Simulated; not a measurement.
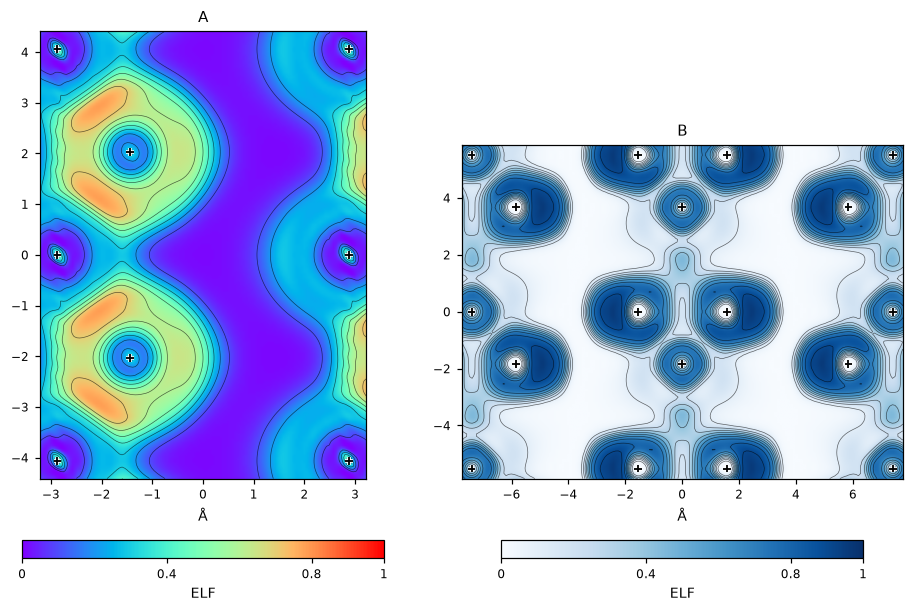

The ELF of 2 systems, each on a plane through atoms (crosses mark nuclei in the plane).

Method: DFT PBE, scalar-relativistic, plane waves, PAW.

System 1: GaAs, the (011) plane of the conventional cell. Space group F-43m.

System 2: MoS2, the (110) plane of the conventional cell. Space group P6₃/mmc; a cell that goes back to a database of computed crystals (as listed there, or changed since), not necessarily the ambient phase; computed without spin polarisation.

```yaml
crystal:
  lattice:
    - [3.18507, 0.00000, 0.00000]
    - [-1.59253, 2.75835, 0.00000]
    - [0.00000, 0.00000, 14.80799]
  atoms:
    - { symbol: Mo, position: [0.66667, 0.33333, 0.25000] }
    - { symbol: Mo, position: [0.33333, 0.66667, 0.75000] }
    - { symbol: S, position: [0.66667, 0.33333, 0.64448] }
    - { symbol: S, position: [0.33333, 0.66667, 0.35552] }
    - { symbol: S, position: [0.66667, 0.33333, 0.85552] }
    - { symbol: S, position: [0.33333, 0.66667, 0.14448] }
```

Q: Which map belongs to which system?

A: Panel A is system 1, GaAs: the plane holds Ga and As. Ga–As (2.49 Å): the ELF peaks at about 0.80 between the atoms, as expected for localised, covalent bonding. Panel B is system 2, MoS2: the plane holds Mo and S. Mo–S (2.41 Å): the ELF peaks at about 0.85 in the valence shell of S, 0.8 Å from its nucleus, and is about 0.45 at the midpoint.

Wall times: PBE single point (6 atoms), 6.1 s on 4 threads; PBE cell relaxation (2 atoms), 33 s on one thread. They ran on Arm Neoverse V2. Launch command of the longer: `dft run input.yaml --threads 1 --pin off --max-ram 2560MiB --backend cpu --events-out ev --progress --plain --runs-dir out`. Each time covers all that its run computed. The hosts were shared, so the times are rough. The program was a development build.
